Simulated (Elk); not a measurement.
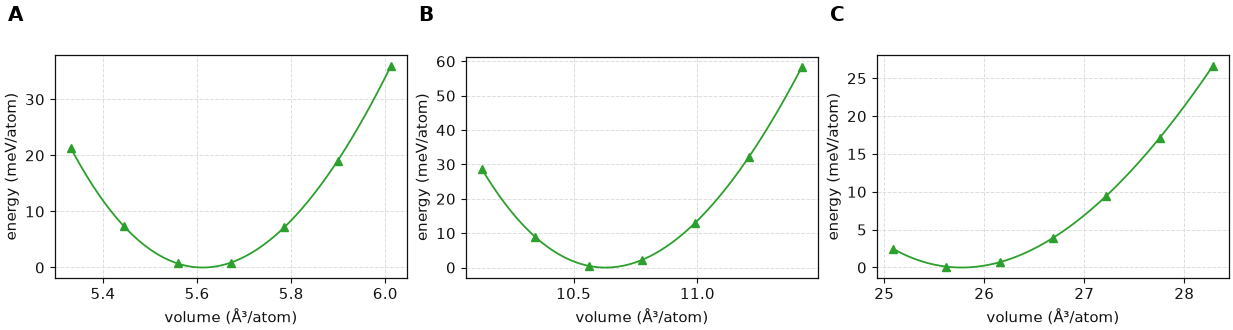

Each panel shows the energy against volume for one of these solids: C, Fd-3m (No. 227); In, Im-3m (No. 229); TaN, P-6m2 (No. 187).

Calculation (Elk 11.2.3 (patched build)): all-electron LAPW DFT, no spin polarisation; energies at scaled volumes of the given cell, shape and fractions fixed, counted from the fit's minimum, third-order Birch-Murnaghan fit. Level: PBEsol.

### Which panel belongs to which solid?

A is C (energy from 0.73 meV/atom to 35.99 meV/atom, V0 5.612 Å³/atom, B0 450 GPa); B is TaN (energy from 0.50 meV/atom to 58.43 meV/atom, V0 10.63 Å³/atom, B0 360 GPa); C is In (energy from 0.12 meV/atom to 26.67 meV/atom, V0 25.77 Å³/atom, B0 41.3 GPa).

For TaN, limits of the calculation: the atomic fractions, and in a volume scan the shape, are frozen while scaling, which makes layered, chain and framework solids too stiff.

Wall-clock times: PBEsol equation of state (2 runs), 86 s to 11 min each; PBEsol single point (2 atoms), 38 min. They ran on 2 threads of Arm Neoverse V2. Launch command: `OMP_NUM_THREADS=2 elk`. The times give a sense of scale, and aren't a controlled comparison. The hosts were shared with other jobs.
